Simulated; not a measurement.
# Nudged elastic band, with input and output: W$_{8}$Si$_{16}$O (part 3 of 3)

The same run, continued: W$_{8}$Si$_{16}$O (defect cell, 25 atoms in the cell); DFT PBE, scalar-relativistic, plane waves, PAW, no spin polarisation; cutoff 420 eV, 4×4×3 k-mesh, Gaussian smearing of 0.1 eV. The structure derives from an entry of the Crystallography Open Database. It belongs to a series of runs on one base structure; here: climbing-image band for the jump of O by 1.04 A.

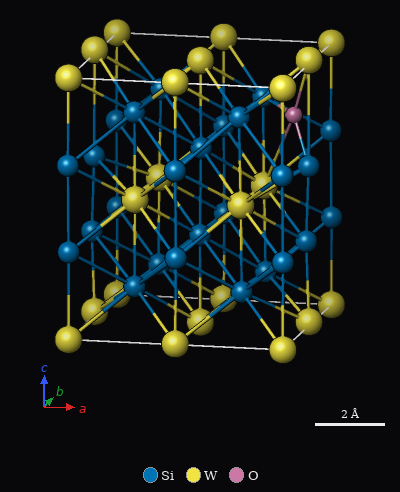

The starting structure (ball-and-stick view of the cell of the calculation, seen slightly off an axis). An atom can appear more than once, as a periodic image.

## The last band as extended XYZ (Å, eV, eV/Å)
```
25
Lattice="0.0000 -6.4580 0.0000 -6.4580 0.0000 0.0000 0.0000 0.0000 -7.8668" Properties=species:S:1:pos:R:3:forces:R:3 image=0 energy=-93822.91179
Si   -3.2466   -3.2565   -5.2349    0.0018  -0.0019  -0.0012
Si   -0.0244   -3.2047   -5.2153   -0.0013   0.0006   0.0009
Si   -3.1742   -0.0543   -4.8552   -0.0016   0.0010  -0.0077
Si   -1.6028   -1.6263   -1.3390    0.0024  -0.0005   0.0026
Si    0.0279    0.0174   -5.2349   -0.0003  -0.0005  -0.0010
Si   -4.8360   -1.6195   -1.3255    0.0001   0.0009   0.0003
Si   -1.6095   -4.8507   -1.3259    0.0008   0.0004   0.0014
Si   -4.8478   -4.8391   -1.2534    0.0019  -0.0016  -0.0005
Si   -4.9537   -4.7332   -6.4981   -0.0019   0.0006  -0.0004
Si   -1.5542   -4.7807   -6.5862   -0.0018  -0.0008   0.0030
Si   -4.9069   -1.6750   -6.5857    0.0016   0.0032   0.0010
Si   -3.2298   -3.2230   -2.6242   -0.0016   0.0011  -0.0006
Si   -1.6137   -1.6151   -6.5750   -0.0012   0.0009   0.0012
Si    0.0053   -3.2340   -2.5990   -0.0012   0.0009  -0.0010
Si   -3.2705    0.0417   -2.5723   -0.0022  -0.0006  -0.0041
Si   -6.4642   -6.4569   -2.6243    0.0024  -0.0006  -0.0008
W    -4.9101   -4.7769   -3.8301   -0.0002   0.0013  -0.0020
W    -1.6040   -4.8234   -3.9297    0.0006  -0.0028  -0.0049
W    -4.8634   -1.6251   -3.9294    0.0024   0.0007  -0.0059
W    -3.2300   -3.2387    0.0001   -0.0007  -0.0004   0.0019
W    -1.5863   -1.6426   -3.9506   -0.0015   0.0014  -0.0021
W    -0.0235   -3.2057   -0.0170    0.0010  -0.0002   0.0017
W    -3.1598   -0.0681   -0.1815   -0.0022  -0.0004   0.0124
W    -6.4477    0.0006   -7.8673   -0.0022   0.0024   0.0065
O    -3.7491    0.5183   -6.2452    0.0049  -0.0049  -0.0005
25
Lattice="0.0000 -6.4580 0.0000 -6.4580 0.0000 0.0000 0.0000 0.0000 -7.8668" Properties=species:S:1:pos:R:3:forces:R:3 image=1 energy=-93822.89470
Si   -3.2387   -3.2526   -5.2294    0.0042  -0.0071  -0.0058
Si   -0.0098   -3.2020   -5.2194   -0.0001   0.0027   0.0082
Si   -3.2008   -0.0805   -4.8475    0.0413  -0.0094   0.0075
Si   -1.5986   -1.6311   -1.3418    0.0024   0.0048  -0.0010
Si    0.0242    0.0247   -5.2379    0.0133  -0.0119   0.0004
Si   -4.8458   -1.6246   -1.3415    0.0095   0.0071  -0.0004
Si   -1.6078   -4.8575   -1.3034    0.0017  -0.0018  -0.0125
Si   -4.8507   -4.8471   -1.2555    0.0106   0.0000   0.0076
Si   -4.9238   -4.7444   -6.5021   -0.0278   0.0158  -0.0131
Si   -1.5463   -4.7506   -6.5652    0.0094  -0.0073  -0.0198
Si   -4.8830   -1.6683   -6.5947   -0.0036  -0.0025  -0.0034
Si   -3.2310   -3.2280   -2.6271    0.0067   0.0018  -0.0028
Si   -1.6084   -1.6233   -6.5786    0.0011   0.0082   0.0025
Si   -0.0031   -3.2507   -2.6017    0.0095   0.0051  -0.0001
Si   -3.2543    0.0500   -2.5706   -0.0098  -0.0038  -0.0014
Si   -6.4641   -6.4605   -2.6215    0.0042  -0.0088  -0.0018
W    -4.9012   -4.7830   -3.8372   -0.0289   0.0196   0.0235
W    -1.5985   -4.8233   -3.9133    0.0217   0.0056  -0.0021
W    -4.8690   -1.6293   -3.9404    0.0203  -0.0020   0.0156
W    -3.2180   -3.2506   -0.0107    0.0040   0.0085  -0.0001
W    -1.5821   -1.6418   -3.9536   -0.0154   0.0019   0.0064
W    -0.0098   -3.1994   -0.0176    0.0027  -0.0061  -0.0014
W    -3.1960   -0.1176   -0.1872    0.0261   0.0224   0.0003
W    -6.4574    0.0166   -7.8500    0.0079   0.0037  -0.0135
O    -3.5983    0.6035   -6.2516   -0.1109  -0.0468   0.0073
25
Lattice="0.0000 -6.4580 0.0000 -6.4580 0.0000 0.0000 0.0000 0.0000 -7.8668" Properties=species:S:1:pos:R:3:forces:R:3 image=2 energy=-93822.86763
Si   -3.2334   -3.2418   -5.2227    0.0046  -0.0057  -0.0057
Si   -0.0016   -3.2048   -5.2260    0.0030   0.0040   0.0062
Si   -3.2194   -0.1041   -4.8422    0.0293  -0.0254   0.0177
Si   -1.5945   -1.6333   -1.3451    0.0047   0.0059  -0.0040
Si    0.0141    0.0328   -5.2389    0.0130  -0.0120  -0.0016
Si   -4.8577   -1.6300   -1.3472    0.0038   0.0083  -0.0069
Si   -1.6062   -4.8566   -1.2851   -0.0001  -0.0036  -0.0067
Si   -4.8524   -4.8513   -1.2611    0.0100  -0.0013   0.0098
Si   -4.8858   -4.7563   -6.5126   -0.0146   0.0115  -0.0175
Si   -1.5634   -4.7418   -6.5462    0.0137   0.0088  -0.0246
Si   -4.8728   -1.6613   -6.5941   -0.0020  -0.0028  -0.0083
Si   -3.2304   -3.2311   -2.6289    0.0056   0.0004  -0.0048
Si   -1.6009   -1.6354   -6.5844    0.0013   0.0104   0.0001
Si   -0.0039   -3.2626   -2.6042    0.0047  -0.0029  -0.0027
Si   -3.2400    0.0576   -2.5695   -0.0068   0.0047  -0.0008
Si   -6.4619   -6.4613   -2.6202    0.0016  -0.0141  -0.0006
W    -4.8894   -4.7917   -3.8531   -0.0428   0.0221   0.0273
W    -1.5913   -4.8154   -3.8940    0.0359   0.0101   0.0054
W    -4.8761   -1.6334   -3.9464    0.0232  -0.0022   0.0194
W    -3.2198   -3.2516   -0.0155    0.0080   0.0064  -0.0014
W    -1.5792   -1.6396   -3.9544   -0.0199   0.0006   0.0088
W    -0.0032   -3.1969   -0.0187    0.0061  -0.0095   0.0001
W    -3.2179   -0.1496   -0.1926    0.0103   0.0136   0.0131
W    -6.4612    0.0299   -7.8379    0.0014   0.0139  -0.0132
O    -3.4212    0.6582   -6.2585   -0.0942  -0.0411  -0.0091
25
Lattice="0.0000 -6.4580 0.0000 -6.4580 0.0000 0.0000 0.0000 0.0000 -7.8668" Properties=species:S:1:pos:R:3:forces:R:3 image=3 energy=-93822.85578
Si   -3.2290   -3.2343   -5.2186    0.0000  -0.0013  -0.0075
Si    0.0000   -3.2081   -5.2302    0.0000   0.0061   0.0016
Si   -3.2290   -0.1133   -4.8411    0.0000  -0.0228   0.0107
Si   -1.5930   -1.6336   -1.3473    0.0049   0.0039  -0.0101
Si    0.0000    0.0373   -5.2395    0.0000  -0.0145  -0.0016
Si   -4.8650   -1.6336   -1.3473   -0.0049   0.0039  -0.0101
Si   -1.6054   -4.8539   -1.2710   -0.0040   0.0007   0.0056
Si   -4.8526   -4.8539   -1.2710    0.0040   0.0007   0.0056
Si   -4.8692   -4.7544   -6.5267   -0.0009   0.0088  -0.0222
Si   -1.5888   -4.7544   -6.5267    0.0009   0.0088  -0.0222
Si   -4.8652   -1.6493   -6.5896   -0.0031   0.0012  -0.0048
Si   -3.2290   -3.2323   -2.6290    0.0000   0.0035  -0.0043
Si   -1.5928   -1.6493   -6.5896    0.0031   0.0012  -0.0048
Si    0.0000   -3.2664   -2.6051    0.0000  -0.0056   0.0009
Si   -3.2290    0.0594   -2.5695    0.0000   0.0079  -0.0057
Si   -6.4580   -6.4607   -2.6199    0.0000  -0.0189   0.0006
W    -4.8771   -4.8033   -3.8732   -0.0385   0.0144   0.0171
W    -1.5809   -4.8033   -3.8732    0.0385   0.0144   0.0171
W    -4.8795   -1.6367   -3.9514    0.0173   0.0010   0.0148
W    -3.2290   -3.2490   -0.0174    0.0000  -0.0005  -0.0009
W    -1.5785   -1.6367   -3.9514   -0.0173   0.0010   0.0148
W     0.0000   -3.1978   -0.0187    0.0000  -0.0090   0.0030
W    -3.2290   -0.1610   -0.1960    0.0000   0.0120   0.0197
W    -6.4580    0.0353   -7.8327    0.0000   0.0143  -0.0118
O    -3.2290    0.6820   -6.2632    0.0000  -0.0312  -0.0053
25
Lattice="0.0000 -6.4580 0.0000 -6.4580 0.0000 0.0000 0.0000 0.0000 -7.8668" Properties=species:S:1:pos:R:3:forces:R:3 image=4 energy=-93822.86763
Si   -3.2246   -3.2418   -5.2227   -0.0046  -0.0057  -0.0057
Si    0.0016   -3.2048   -5.2260   -0.0030   0.0040   0.0062
Si   -3.2386   -0.1041   -4.8422   -0.0293  -0.0254   0.0177
Si   -1.6003   -1.6300   -1.3472   -0.0038   0.0083  -0.0069
Si   -0.0141    0.0328   -5.2389   -0.0130  -0.0120  -0.0016
Si   -4.8635   -1.6333   -1.3451   -0.0047   0.0059  -0.0040
Si   -1.6056   -4.8513   -1.2611   -0.0100  -0.0013   0.0098
Si   -4.8517   -4.8566   -1.2851    0.0001  -0.0036  -0.0067
Si   -4.8945   -4.7418   -6.5462   -0.0137   0.0088  -0.0246
Si   -1.5722   -4.7563   -6.5126    0.0146   0.0115  -0.0175
Si   -4.8571   -1.6354   -6.5844   -0.0013   0.0104   0.0001
Si   -3.2276   -3.2311   -2.6289   -0.0056   0.0004  -0.0048
Si   -1.5852   -1.6613   -6.5941    0.0020  -0.0028  -0.0083
Si    0.0039   -3.2626   -2.6042   -0.0047  -0.0029  -0.0027
Si   -3.2180    0.0576   -2.5695    0.0068   0.0047  -0.0008
Si   -6.4541   -6.4613   -2.6202   -0.0016  -0.0141  -0.0006
W    -4.8667   -4.8154   -3.8940   -0.0359   0.0101   0.0054
W    -1.5686   -4.7917   -3.8531    0.0428   0.0221   0.0273
W    -4.8788   -1.6396   -3.9544    0.0199   0.0006   0.0088
W    -3.2382   -3.2516   -0.0155   -0.0080   0.0064  -0.0014
W    -1.5819   -1.6334   -3.9464   -0.0232  -0.0022   0.0194
W     0.0032   -3.1969   -0.0187   -0.0061  -0.0095   0.0001
W    -3.2401   -0.1496   -0.1926   -0.0103   0.0136   0.0131
W    -6.4547    0.0299   -7.8379   -0.0014   0.0139  -0.0132
O    -3.0368    0.6582   -6.2585    0.0942  -0.0411  -0.0091
25
Lattice="0.0000 -6.4580 0.0000 -6.4580 0.0000 0.0000 0.0000 0.0000 -7.8668" Properties=species:S:1:pos:R:3:forces:R:3 image=5 energy=-93822.89470
Si   -3.2193   -3.2526   -5.2294   -0.0042  -0.0071  -0.0058
Si    0.0098   -3.2020   -5.2194    0.0001   0.0027   0.0082
Si   -3.2572   -0.0805   -4.8475   -0.0414  -0.0094   0.0075
Si   -1.6122   -1.6246   -1.3415   -0.0095   0.0071  -0.0004
Si   -0.0242    0.0247   -5.2379   -0.0133  -0.0119   0.0004
Si   -4.8594   -1.6311   -1.3418   -0.0024   0.0048  -0.0010
Si   -1.6073   -4.8471   -1.2555   -0.0106   0.0000   0.0076
Si   -4.8502   -4.8575   -1.3034   -0.0017  -0.0018  -0.0125
Si   -4.9117   -4.7506   -6.5652   -0.0094  -0.0073  -0.0198
Si   -1.5342   -4.7444   -6.5021    0.0279   0.0158  -0.0131
Si   -4.8495   -1.6233   -6.5786   -0.0011   0.0082   0.0025
Si   -3.2270   -3.2280   -2.6271   -0.0067   0.0018  -0.0028
Si   -1.5750   -1.6683   -6.5947    0.0036  -0.0025  -0.0034
Si    0.0031   -3.2507   -2.6017   -0.0095   0.0051  -0.0001
Si   -3.2037    0.0500   -2.5706    0.0098  -0.0038  -0.0014
Si   -6.4519   -6.4605   -2.6215   -0.0042  -0.0088  -0.0018
W    -4.8595   -4.8233   -3.9133   -0.0217   0.0056  -0.0021
W    -1.5568   -4.7830   -3.8372    0.0290   0.0196   0.0235
W    -4.8759   -1.6418   -3.9536    0.0154   0.0019   0.0064
W    -3.2400   -3.2506   -0.0107   -0.0040   0.0085  -0.0001
W    -1.5890   -1.6293   -3.9404   -0.0203  -0.0020   0.0156
W     0.0098   -3.1994   -0.0176   -0.0027  -0.0061  -0.0014
W    -3.2619   -0.1176   -0.1872   -0.0261   0.0224   0.0003
W    -6.4586    0.0166   -7.8500   -0.0079   0.0037  -0.0135
O    -2.8597    0.6035   -6.2516    0.1109  -0.0468   0.0073
25
Lattice="0.0000 -6.4580 0.0000 -6.4580 0.0000 0.0000 0.0000 0.0000 -7.8668" Properties=species:S:1:pos:R:3:forces:R:3 image=6 energy=-93822.91179
Si   -3.2114   -3.2565   -5.2349   -0.0018  -0.0019  -0.0012
Si    0.0244   -3.2047   -5.2153    0.0013   0.0006   0.0009
Si   -3.2838   -0.0543   -4.8552    0.0016   0.0010  -0.0077
Si   -1.6220   -1.6195   -1.3255   -0.0001   0.0009   0.0003
Si   -0.0279    0.0174   -5.2349    0.0003  -0.0005  -0.0010
Si   -4.8552   -1.6263   -1.3390   -0.0024  -0.0005   0.0026
Si   -1.6102   -4.8391   -1.2534   -0.0019  -0.0016  -0.0005
Si   -4.8485   -4.8507   -1.3259   -0.0008   0.0004   0.0014
Si   -4.9038   -4.7807   -6.5862    0.0018  -0.0008   0.0030
Si   -1.5043   -4.7332   -6.4981    0.0019   0.0006  -0.0004
Si   -4.8443   -1.6151   -6.5750    0.0012   0.0009   0.0012
Si   -3.2282   -3.2230   -2.6242    0.0016   0.0011  -0.0006
Si   -1.5511   -1.6750   -6.5857   -0.0016   0.0032   0.0010
Si   -0.0053   -3.2340   -2.5990    0.0012   0.0009  -0.0010
Si   -3.1875    0.0417   -2.5723    0.0022  -0.0006  -0.0041
Si   -6.4518   -6.4569   -2.6243   -0.0024  -0.0006  -0.0008
W    -4.8540   -4.8234   -3.9297   -0.0006  -0.0028  -0.0049
W    -1.5479   -4.7769   -3.8301    0.0002   0.0013  -0.0020
W    -4.8717   -1.6426   -3.9506    0.0015   0.0014  -0.0021
W    -3.2280   -3.2387    0.0001    0.0007  -0.0004   0.0019
W    -1.5946   -1.6251   -3.9294   -0.0024   0.0007  -0.0059
W     0.0235   -3.2057   -0.0170   -0.0010  -0.0002   0.0017
W    -3.2982   -0.0681   -0.1815    0.0022  -0.0004   0.0124
W    -6.4682    0.0006   -7.8673    0.0022   0.0024   0.0065
O    -2.7089    0.5183   -6.2452   -0.0049  -0.0049  -0.0005
```

## Results in brief

| quantity | value |
| --- | --- |
| outcome | converged |
| highest image above the start | 0.056 eV |
| highest image above the end | 0.056 eV |
| electrons treated | 182 |
| hardware | 4 threads of Oxide Virtual Turin-like (Zen 5), 32 GiB of memory available, shared host |
| wall time | 18 min (CPU time 44 min) |
| peak memory | 4 GiB |

Spin–orbit coupling is left out, which matters for W. The order of the saddle point was not checked.
